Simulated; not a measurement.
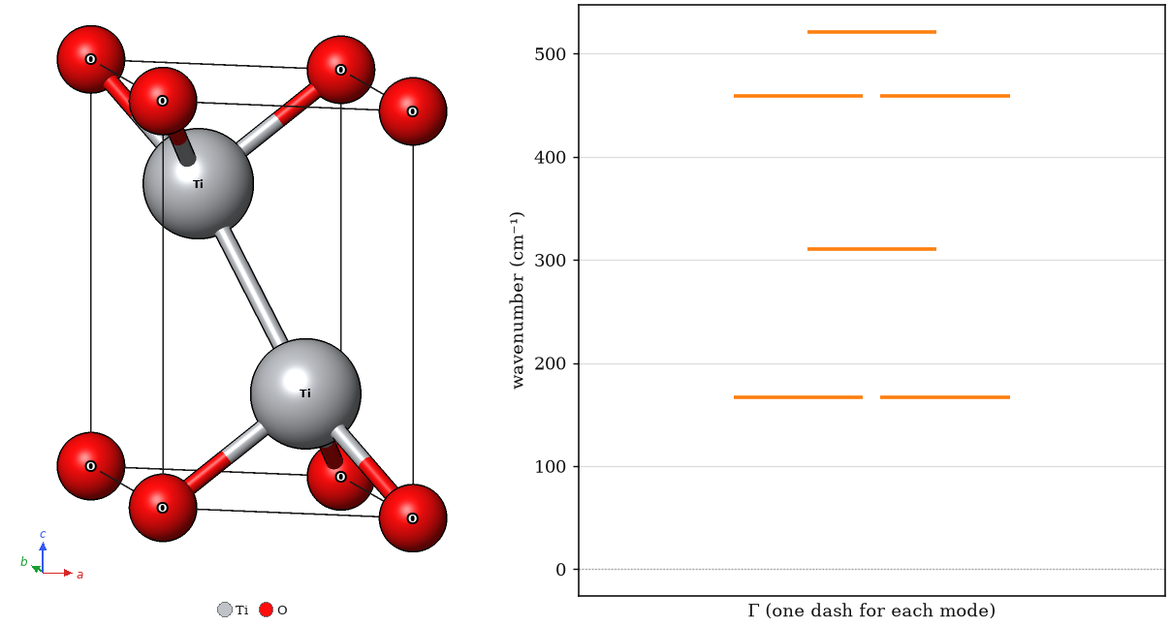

Figure. Zone-centre optical phonon frequencies (the three acoustic modes are left out) for Ti₂O, space group P-3m1 (No. 164). The conventional cell is drawn beside the plot.

No frequency is imaginary, so the structure is stable to these displacements (zone-boundary modes weren't tested here). The highest mode lies at 521.5 cm⁻¹. The optical modes lie at 166.3 (×2), 310.3, 459.3 (×2), 521.5 cm⁻¹.

Computed with an electronic-structure code: harmonic phonon frequencies at the zone centre with atoms at rest in the given cell, without the long-range term of polar modes, the three translations left out, imaginary frequencies are negative; plane waves with PAW datasets, Γ-centred k mesh. Level: PBEsol, no spin polarisation.

- wave cutoff: 420 eV
- k mesh: 18×18×10
- occupations: Fermi–Dirac
- smearing width: 0.15 eV
- volume relative to the relaxed cell: 0.98
- phonon method: linear response

Structure:
```
Ti O
1.0
     2.93207    0.00000    0.00000
    -1.46603    2.53924    0.00000
     0.00000    0.00000    4.70206
Ti O
2 1
Direct
  0.66667 0.33333 0.26300
  0.33333 0.66667 0.73700
  0.00000 0.00000 0.00000
```

Keep in mind: bands taken in; metal sensitive to the k mesh; no spin polarisation, a magnetic state may lie lower.

The PBEsol phonon run behind this needed 5.5 min on one thread of Arm Neoverse V2, with a peak memory of 2 GiB. Command: `dft run input.yaml --threads 1 --pin off --max-ram 3072MiB --backend cpu --events-out ev --progress --plain --runs-dir out`. The host was shared, so the time is rough. The program was a development build.
